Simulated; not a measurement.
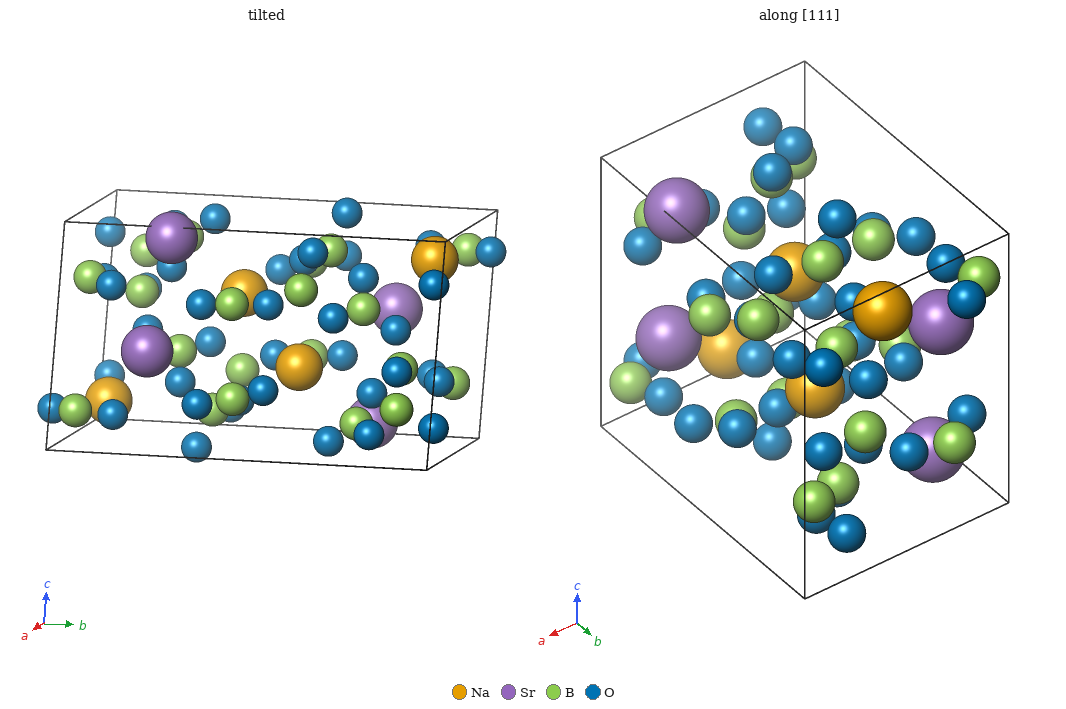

The crystal in a spheres-only representation, seen slightly off an axis and along [111]. Atoms at the boundary of the conventional unit cell (the box) are drawn once for each face, edge or corner they touch.

Formula: NaSrB5O9. Space group P2_1/c (No. 14), lattice primitive monoclinic. With Z = 4, the cell contains 4 Na, 4 Sr, 20 B, 36 O. Sr is coordinated by eight O.

Its origin is a structure listed in the Materials Project. Earlier steps of the study may have refined or changed the cell and positions. An electronic-structure calculation with the program was run on it.

Cost: the run behind this (64 atoms in its input) needed 8.2 min of wall time on one thread of Arm Neoverse V2, with a peak memory of 2.3 GiB. The host was shared, and the program was a development build.
